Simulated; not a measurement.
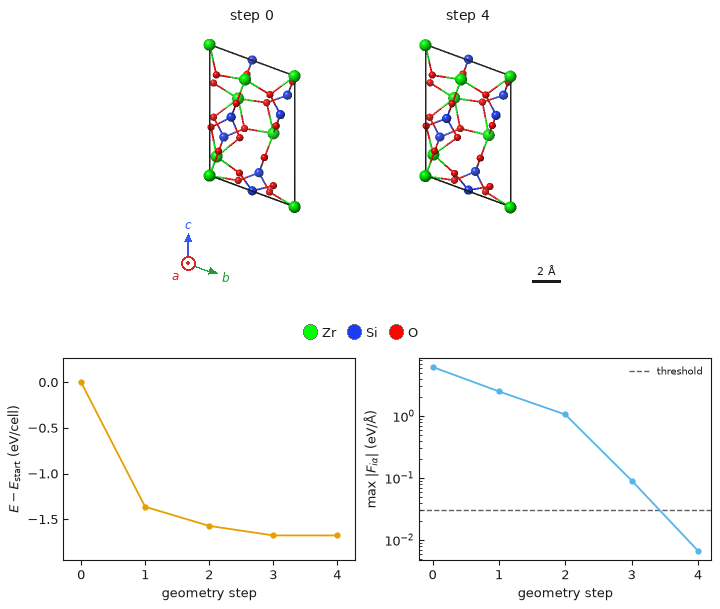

First and last geometry of a relaxation of a defect cell of composition Zr$_{5}$Si$_{6}$O$_{24}$ (cell charge −4), with the history of the run. The picture is a ball-and-stick view of the cell of the calculation, seen along the a axis.

Atoms near the defect were shaken at random by about 0.03 Å in each direction, so part of the fall in energy undoes that.

Method: DFT PBEsol, scalar-relativistic, plane waves, PAW. Set-up: plane-wave cutoff 420 eV; k-point mesh 2 × 2 × 2; occupations gaussian; smearing width 0.02 eV; collinear spin; atoms relaxed in a fixed cell; force threshold 0.03 eV/Å; at most 40 steps.

Did the run converge, and what did it change?

It converged. After 4 geometry steps the energy has fallen by 1.677 eV per cell of the calculation. Largest force component: 6.2 eV/Å at the start, 0.0067 eV/Å at the end. The largest moves, 0.15 Å, are those of Zr atoms. Largest moves by element: Zr 0.15 Å, O 0.12 Å, Si 0.10 Å. The cell doesn't change. Some distances before and after: Si–Zr 3.063 → 2.817 Å, O–Zr 2.292 → 2.462 Å, O–Zr 2.209 → 2.157 Å, O–Si 1.617 → 1.665 Å. Bond angles that change, for instance: O–Si–O 86.3° → 99.2°, O–Si–O 87.5° → 99.2°, Zr–O–Si 105.7° → 96.1°. The program noted that the starting moments weren't kept.

```csv
step,"E − E(0), meV/atom","largest force component, eV/Å"
0,0.00,6.2012
1,-38.94,2.4969
2,-44.91,1.0585
3,-47.89,0.0910
4,-47.91,0.0067
```

Limits of the set-up: the periodic images lie only 6.6 Å apart, so the values are limited by the cell's size; the cell is charged, on a uniform background, and energies carry no finite-size correction.

Time and hardware: the PBEsol relaxation behind this (35 atoms in its input) took 64 s (wall time) on 8 threads of Arm Neoverse V2, with a peak memory of 2.5 GiB. The command was `dft run input.yaml --threads 8 --pin off --max-ram 16384MiB --backend cpu --events-out ev --progress --plain --runs-dir out`. The host was shared, and the program was a development build.
